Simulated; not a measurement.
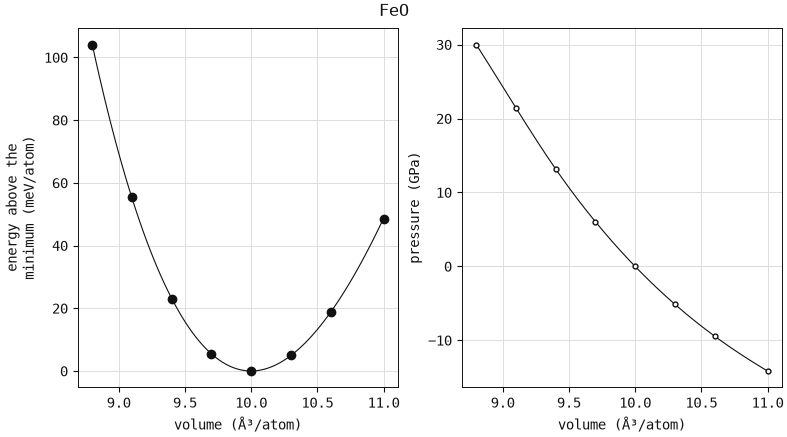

The figure shows the energy above the minimum and pressure against volume for FeO, space group Fm-3m (No. 225).

Cell as given: a = 3.047 Å, b = 3.047 Å, c = 3.047 Å, α = 60.00°, β = 60.00°, γ = 60.00°; 2 atoms.

How it was computed, with an electronic-structure code: third-order Birch-Murnaghan fit to density functional energies at scaled volumes of the given relaxed cell, shape and atoms relaxed at each volume (as far as symmetry leaves them free); energies count from the fitted minimum; plane waves with PAW datasets, Γ-centred k mesh. Level: PBE, collinear spin. The state reached is ferromagnetic.

| setting | value |
| --- | --- |
| wave cutoff | 420 eV |
| k mesh | 16×16×16 |
| occupations | Gaussian |
| smearing width | 0.1 eV |

What equilibrium volume and bulk modulus follow from the curve?

Answer. A third-order Birch–Murnaghan fit gives V0 = 10.00 Å³/atom, B0 = 185 GPa and B′ = 4.3.

What does the pressure do across the range?

Answer. It falls from 30.01 GPa at volume 8.8 Å³/atom to −14.16 GPa at 11.0 Å³/atom, and changes sign near 10.0 Å³/atom.

Limits of the calculation: another magnetic order may lie lower.

The computed values:

```tsv
volume (Å³/atom)	energy above the minimum (meV/atom)	pressure (GPa)
8.8	104.1	30.01
9.1	55.4	21.44
9.4	23.1	13.17
9.7	5.3	6.04
10.0	0.0	-0.01
10.3	5.0	-5.13
10.6	18.8	-9.44
11.0	48.6	-14.16
```

Wall-clock times with 2 atoms in the input, where recorded: PBE single point (7 runs), 7.2 to 9.7 s each on one thread of Arm Neoverse V2; PBE cell relaxation, 9.6 s on 4 threads of Arm Neoverse V1. The times give a sense of scale, and aren't a controlled comparison. The hosts were shared, so the times are rough. The program was a development build.
